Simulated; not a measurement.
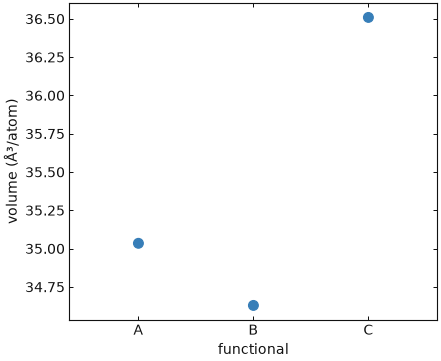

The plot gives the computed volume by functional for InSb, space group F-43m (No. 216). The labels are replaced by letters. In alphabetical order the cases are: PBE; PBE+D3(BJ); PBEsol.

Cell as given: a = 4.581 Å, b = 4.581 Å, c = 4.581 Å, α = 60.00°, β = 60.00°, γ = 60.00°; 2 atoms.

Method: volume and cell lengths of one structure relaxed by several density functionals; plane waves with PAW datasets, Γ-centred k mesh. All runs: no spin polarisation.

```
       setting     value
   occupations  Gaussian
smearing width    0.1 eV
```

The space group named is that of the starting cell.

Which letter stands for which functional?

A: PBE+D3(BJ) (35.0 Å³/atom); B: PBEsol (34.6 Å³/atom); C: PBE (36.5 Å³/atom).

Caveats: the gap is small or closes, and spin-orbit coupling could change it.

Timing: 3 of the runs behind this (inputs of 2 atoms) took 53 s to 1.7 min of wall time each, on one thread of Arm Neoverse V1 or Intel Xeon at 2.7 GHz. The hosts were shared, and the program was a development build.
